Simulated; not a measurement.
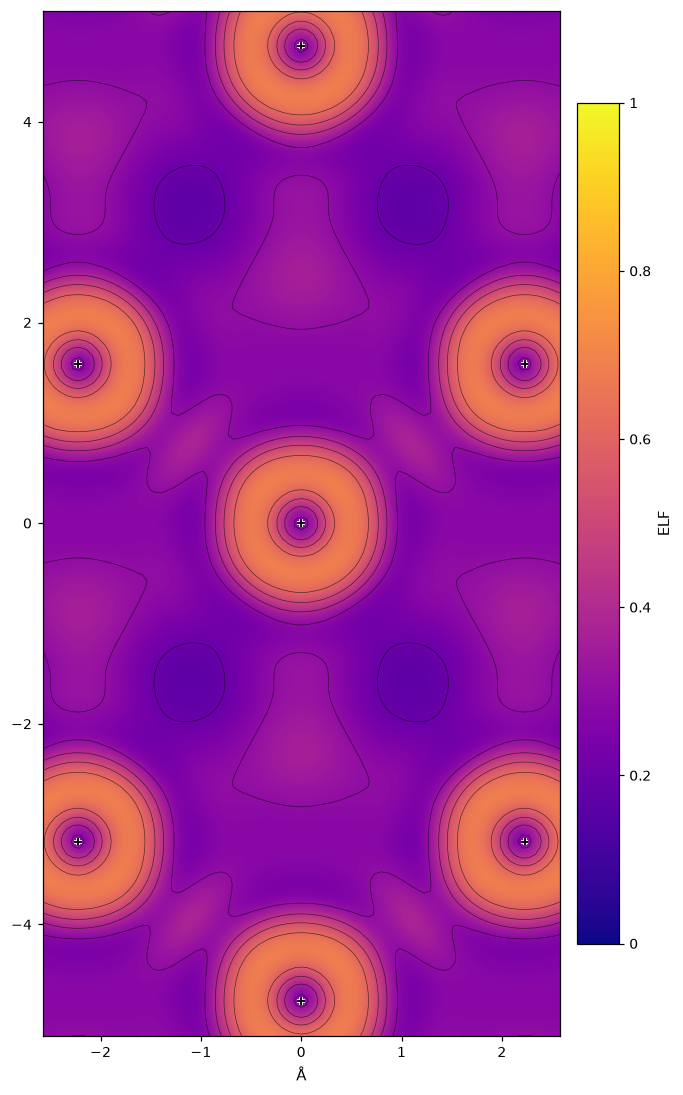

The electron localisation function on a plane through atoms (crosses mark nuclei in the plane).

Method: DFT PBE, scalar-relativistic, plane waves, PAW.

Candidates:
A. Ir, a = 2.75 Å, b = 2.75 Å, c = 4.45 Å, α = 90.00°, β = 90.00°, γ = 120.00°. Space group P6₃/mmc; a cell that goes back to a database of computed crystals (as listed there, or changed since), not necessarily the ambient phase; computed without spin polarisation.
B. Cr, a = 2.85 Å, b = 2.85 Å, c = 2.85 Å, α = 90.00°, β = 90.00°, γ = 90.00°. Space group Im-3m; computed without spin polarisation.
C. Mo, a = 3.16 Å, b = 3.16 Å, c = 3.16 Å, α = 90.00°, β = 90.00°, γ = 90.00°. Space group Im-3m; a cell that goes back to a database of computed crystals (as listed there, or changed since), not necessarily the ambient phase; computed without spin polarisation.

Which system is this?

Answer. Candidate A: Ir on the (110) plane of the conventional cell, which holds Ir. Ir–Ir (2.73 Å): the ELF is about 0.40 at the midpoint.

Time and hardware: 3 timed runs behind this (PBE cell relaxation) needed 4.7 to 14 s of wall time each, on one thread of Arm Neoverse V2 or Intel Xeon 6975P-C (Granite Rapids). The hosts were shared with other jobs. The program was a development build.
